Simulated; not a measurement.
# AlAs: a changed input and its effect

System: AlAs (2 atoms in the cell).
Method of run 1: DFT, PBEsol, PAW with the program's default frozen-core files, scalar-relativistic; relaxation of cell and atoms, no spin polarisation.

The structure derives from an entry of the Crystallography Open Database. Text and figures count atoms from 1; the logs count them from 0 in places.

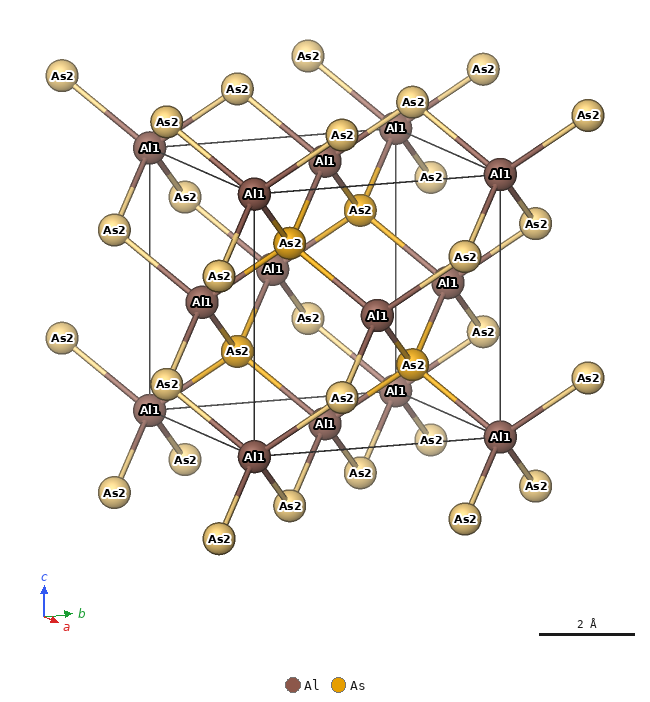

Fig. 1: The structure as given in the input (ball-and-stick view of the cell 4 times as large as that of the calculation, set on its symmetry axes, seen slightly off an axis; neighbours outside the cell are drawn fainter; atoms are numbered from 1 in the order of the input). Near neighbours in the crystal (not all of them lie inside the picture): Al has 4 As at 2.45 Å; As has 4 Al at 2.45 Å.

## The input, run 1
```yaml
crystal:
  lattice:
    - [0.0, 2.8304, 2.8304]
    - [2.8304, 0.0, 2.8304]
    - [2.8304, 2.8304, 0.0]
  atoms:
    - { symbol: Al, position: [0.0, 0.0, 0.0] }
    - { symbol: As, position: [0.75, 0.75, 0.75] }
kpoints:
  mp_grid: { grid: [14, 14, 14] }
scf:
  occupations: { method: fermi_dirac, width: 0.1 }
hamiltonian:
  xc: pbesol
  pseudopotentials: { kind: paw }
relax:
  f_tol: 0.002
  max_steps: 80
  cell: {}
output:
  forces: true
  stress: true
```

Launched with:
```bash
dft run input.yaml --threads 1 --pin off --max-ram 2560MiB --backend cpu --events-out ev --progress --plain --runs-dir out
```

Hardware: 1 thread of Intel Xeon (Granite Rapids), 64 GiB of memory available, shared host.

## Output, shortened to warnings, some set-up lines, iterations and results (run 1)
```
Basis set: ecut = 420 eV, 893 PW (Γ), exchange–correlation on 54×54×54 points (8 copies of the dense FFT grid, shifted against one another)
Symmetry: 24 space group operations
k-points: 104 of 2744 (time reversal used)
Initial density: superposition of atomic densities (neutral atoms: chi_scale 0, normalization atom), corrected by the library's trained network
[...]
SCF iter   1: F=—  HF=-5338.445162 eV  |F-HF|=—  |Δ(HF+E_count)|=         —  Δρ=2.77e-3  dr2=6.13e-3  ethr=1.77e-3  ⟨swp⟩=5.1  Hψ=7932  notcnv=0
SCF iter   2: F=—  HF=-5338.443354 eV  |F-HF|=—  |Δ(HF+E_count)|=   1.81e-3  Δρ=1.12e-3  dr2=5.67e-4  ethr=3.41e-5  ⟨swp⟩=2.4  Hψ=2604  notcnv=0
SCF iter   3: F=—  HF=-5338.443353 eV  |F-HF|=—  |Δ(HF+E_count)|=   1.08e-6  Δρ=3.60e-4  dr2=5.55e-5  ethr=3.15e-6  ⟨swp⟩=2.0  Hψ=1773  notcnv=0
SCF iter   4: F=—  HF=-5338.443333 eV  |F-HF|=—  |Δ(HF+E_count)|=   1.97e-5  Δρ=8.24e-5  dr2=1.69e-6  ethr=3.08e-7  ⟨swp⟩=2.7  Hψ=2125  notcnv=0
SCF iter   5: F=—  HF=-5338.443334 eV  |F-HF|=—  |Δ(HF+E_count)|=   8.15e-7  Δρ=9.91e-6  dr2=2.41e-8  ethr=9.39e-9  ⟨swp⟩=2.0  Hψ=2231  notcnv=0
[... 16 lines ...]
SCF iter   2: F=—  HF=-5338.443897 eV  |F-HF|=—  |Δ(HF+E_count)|=   2.91e-5  Δρ=2.50e-6  dr2=8.82e-10  ethr=1.16e-11  ⟨swp⟩=2.6  Hψ=2409  notcnv=0
SCF iter   3: F=—  HF=-5338.443897 eV  |F-HF|=—  |Δ(HF+E_count)|=   1.59e-9  Δρ=7.12e-7  dr2=5.97e-11  ethr=4.90e-12  ⟨swp⟩=2.2  Hψ=1645  notcnv=0
SCF iter   4: F=-5338.443897 eV  HF=-5338.443897 eV  |F-HF|=0.00e0  |Δ(HF+E_count)|=  1.80e-10  Δρ=7.68e-8  dr2=2.30e-12  ethr=1.00e-12  ⟨swp⟩=5.0  Hψ=4997  notcnv=0
SCF 4 converged in 4 iterations: F = -5338.443897 eV  dr2 = 2.30e-12
relax step   4: F+E_penalty+E_count = -5338.44389666 eV  Δ(F+E_penalty+E_count) = -5.825e-5 eV  max|allowed force component| = 3.267e-17 eV/Å  Δτ_max = 0.0000 Å  P = +0.003 …
basis re-selected at this cell: Δ(F+E_penalty+E_count) = -5.825e-5 eV, ΔP = +0.002 GPa vs the last step (what re-selecting the basis moved, of the pressure what is left beyond the Pulay correction that the steps carried, after the strain that the cell walked since its last selection, with what the …
SCF converged after 4 iterations
Free energy (F): -5338.443897 eV
Harris-Foulkes:  -5338.443897 eV  (|F-HF|=0.00e0)
Internal energy: -5338.443866 eV  (E = F + TS)
E sigma→0 (E₀):  -5338.443881 eV
Entropy (-TS):   -0.000030 eV (-0.015 meV/atom)
Fermi energy:    6.930974 eV
--- Per-component energies (eV) ---
  E_band       = -269.844732
  E_kinetic    = 126.521537
  E_local      = -2121.621654  (includes V_loc(G=0)·N_el)
  E_nonlocal   = -657.651468
  E_hartree    = 1132.272221
  E_xc         = -117.928386
  E_vxc        = -108.266349  (∫ρ·V_xc dr)
  E_paw        = -2248.243292  (= ΣΔE_a)
  E_vpaw       = 226.628788  (= ΣTr[D̂ρ^β])
  E_aug_tail   = 0.000005  (compensation charges beyond the density's cutoff)
  E_ewald      = -1452.778396
  E_core_change = 0.985568  (= ΣΔE_core)
  E_smearing   = -0.000030  (= −TS)
  E_closure    = 0.000000  (closes the sum)
  Σ components = -5338.443897   (vs F -5338.443897, Δ=0.00e0)
--- Forces (eV/Å), atoms counted from 1 ---
  atom   1  Al    -0.00000000     0.00000000     0.00000000
  atom   2  As     0.00000000     0.00000000    -0.00000000
  max |Σ_I F_I| component: 5.96e-17 eV/Å
--- Stress (GPa, compression-positive) ---
        0.002828       0.000000       0.000000
        0.000000       0.002828       0.000000
        0.000000       0.000000       0.002828
  P = ⅓ Tr σ = 0.0028 GPa (0.028 kbar)
--- Relaxed structure (3 steps of the walk, 3 accepted, 1 SCFs on fresh bases) ---
  F+E_penalty+E_count = -5338.44389666 eV   max|allowed force component| = 3.267e-17 eV/Å   (the final SCF, on the basis selected at the relaxed cell)
  cell:  # Å, volume = 45.6836 Å³
    - [1.5731961151565134e-33, 2.8373312763448757, 2.8373312763448757]
    - [2.8373312763448757, 5.1463257532245465e-33, 2.8373312763448757]
    - [2.8373312763448757, 2.8373312763448757, 5.038049097525515e-33]
  atoms:
    - { symbol: Al, position: [5.670370337488328e-34, -6.40751848136181e-34, -4.47959256661578e-34] }
    - { symbol: As, position: [0.7499999999999999, 0.7499999999999999, 0.7499999999999999] }
```

The input of run 2 differs as follows (lines with − go, lines with + come):
```diff
-  mp_grid: { grid: [14, 14, 14] }
+  mp_grid: { grid: [8, 8, 8] }
-  occupations: { method: fermi_dirac, width: 0.1 }
+  occupations: { method: fixed }
+  initial_density: { chi_scale: 0.1 }
```

Predict how the results change.

The free energy of run 2 is 0.9 meV per atom higher, the joint effect of these numerical settings. The SCF takes 19 iterations over all geometry steps against 18. The irreducible k-points go from 104 to 29. On the same kind of shared host run 2 took about 0.37 times as long. The two runs start from different initial densities, which also moves the count.

## Output, shortened to warnings, some set-up lines, iterations and results (run 2)
```
Basis set: ecut = 420 eV, 893 PW (Γ), exchange–correlation on 54×54×54 points (8 copies of the dense FFT grid, shifted against one another)
Symmetry: 24 space group operations
k-points: 29 of 512 (time reversal used)
Initial density: superposition of atomic densities (chi_scale 0.1, normalization cell, long waves kept (reshape's long-wave potential 0.00 eV rms))
[...]
SCF iter   1: F=—  HF=-5338.616855 eV  |F-HF|=—  |Δ(HF+E_count)|=         —  Δρ=3.64e-2  dr2=6.70e-1  ethr=3.10e-3  ⟨swp⟩=4.4  Hψ=1922  notcnv=0  defer=41
SCF iter   2: F=—  HF=-5338.460257 eV  |F-HF|=—  |Δ(HF+E_count)|=   1.57e-1  Δρ=1.62e-2  dr2=8.45e-2  ethr=3.10e-3  ⟨swp⟩=2.1  Hψ=691  notcnv=0  defer=45
SCF iter   3: F=—  HF=-5338.444369 eV  |F-HF|=—  |Δ(HF+E_count)|=   1.59e-2  Δρ=4.00e-3  dr2=7.71e-3  ethr=4.69e-4  ⟨swp⟩=3.0  Hψ=705  notcnv=0  defer=49
SCF iter   4: F=—  HF=-5338.441582 eV  |F-HF|=—  |Δ(HF+E_count)|=   2.79e-3  Δρ=8.29e-4  dr2=1.73e-4  ethr=4.28e-5  ⟨swp⟩=2.0  Hψ=702  notcnv=0  defer=52
SCF iter   5: F=—  HF=-5338.441577 eV  |F-HF|=—  |Δ(HF+E_count)|=   4.80e-6  Δρ=1.49e-4  dr2=4.25e-6  ethr=9.63e-7  ⟨swp⟩=3.0  Hψ=550  notcnv=0  defer=51
[... 17 lines ...]
SCF iter   2: F=—  HF=-5338.442105 eV  |F-HF|=—  |Δ(HF+E_count)|=   2.98e-5  Δρ=2.38e-6  dr2=7.88e-10  ethr=1.11e-11  ⟨swp⟩=2.5  Hψ=667  notcnv=0  defer=17
SCF iter   3: F=—  HF=-5338.442105 eV  |F-HF|=—  |Δ(HF+E_count)|=   1.53e-9  Δρ=6.65e-7  dr2=5.49e-11  ethr=4.38e-12  ⟨swp⟩=2.1  Hψ=454  notcnv=0  defer=17
SCF iter   4: F=-5338.442105 eV  HF=-5338.442105 eV  |F-HF|=1.82e-12  |Δ(HF+E_count)|=  1.65e-10  Δρ=8.00e-8  dr2=1.58e-12  ethr=1.00e-12  ⟨swp⟩=5.0  Hψ=1394  notcnv=0
SCF 4 converged in 4 iterations: F = -5338.442105 eV  dr2 = 1.58e-12
relax step   4: F+E_penalty+E_count = -5338.44210454 eV  Δ(F+E_penalty+E_count) = -5.382e-5 eV  max|allowed force component| = 2.255e-17 eV/Å  Δτ_max = 0.0000 Å  P = +0.003 …
basis re-selected at this cell: Δ(F+E_penalty+E_count) = -5.382e-5 eV, ΔP = +0.002 GPa vs the last step (what re-selecting the basis moved, of the pressure what is left beyond the Pulay correction that the steps carried, after the strain that the cell walked since its last selection, with what the …
SCF converged after 4 iterations
Free energy (F): -5338.442105 eV
Harris-Foulkes:  -5338.442105 eV  (|F-HF|=1.82e-12)
Internal energy: -5338.442105 eV  (E = F + TS)
E sigma→0 (E₀):  -5338.442105 eV
Fermi energy:    6.193411 eV
--- Per-component energies (eV) ---
  E_band       = -269.802269
  E_kinetic    = 126.533376
  E_local      = -2121.635876  (includes V_loc(G=0)·N_el)
  E_nonlocal   = -657.652159
  E_hartree    = 1132.300226
  E_xc         = -117.929624
  E_vxc        = -108.268578  (∫ρ·V_xc dr)
  E_paw        = -2248.248292  (= ΣΔE_a)
  E_vpaw       = 226.620496  (= ΣTr[D̂ρ^β])
  E_aug_tail   = 0.000005  (compensation charges beyond the density's cutoff)
  E_ewald      = -1452.795328
  E_core_change = 0.985568  (= ΣΔE_core)
  E_smearing   = -0.000000  (= −TS)
  E_closure    = -0.000000  (closes the sum)
  Σ components = -5338.442105   (vs F -5338.442105, Δ=0.00e0)
--- Forces (eV/Å), atoms counted from 1 ---
  atom   1  Al    -0.00000000     0.00000000     0.00000000
  atom   2  As     0.00000000     0.00000000    -0.00000000
  max |Σ_I F_I| component: 4.28e-17 eV/Å
--- Stress (GPa, compression-positive) ---
        0.002917      -0.000000       0.000000
        0.000000       0.002917       0.000000
        0.000000      -0.000000       0.002917
  P = ⅓ Tr σ = 0.0029 GPa (0.029 kbar)
--- Relaxed structure (3 steps of the walk, 3 accepted, 1 SCFs on fresh bases) ---
  F+E_penalty+E_count = -5338.44210454 eV   max|allowed force component| = 2.255e-17 eV/Å   (the final SCF, on the basis selected at the relaxed cell)
  cell:  # Å, volume = 45.6820 Å³
    - [1.0190744065791185e-34, 2.8372982088806444, 2.8372982088806444]
    - [2.8372982088806444, 5.248233193882457e-33, 2.8372982088806444]
    - [2.8372982088806444, 2.8372982088806444, 4.229158787303339e-33]
  atoms:
    - { symbol: Al, position: [6.336638852143207e-34, -5.826305521769257e-34, -6.648509220705065e-34] }
    - { symbol: As, position: [0.75, 0.75, 0.75] }
```

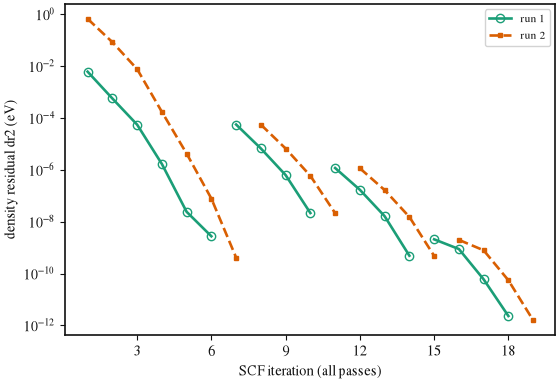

Fig. 2: Convergence of the two runs: density residual dr2 against the SCF iteration. A break in a curve parts two SCF passes. Run 1 takes 18 iterations in all, and run 2 takes 19.

## The two runs side by side

| quantity | run 1 | run 2 |
| --- | --- | --- |
| outcome | converged | converged |
| free energy per atom (eV) | −2669.2219 | −2669.2211 |
| pressure (GPa) | 0.00 | 0.00 |
| largest force (eV/Å) | 0.000 | 0.000 |
| SCF iterations | 18 | 19 |
| irreducible k-points | 104 | 29 |
| wall time (shared host) | 12 s | 4.3 s |
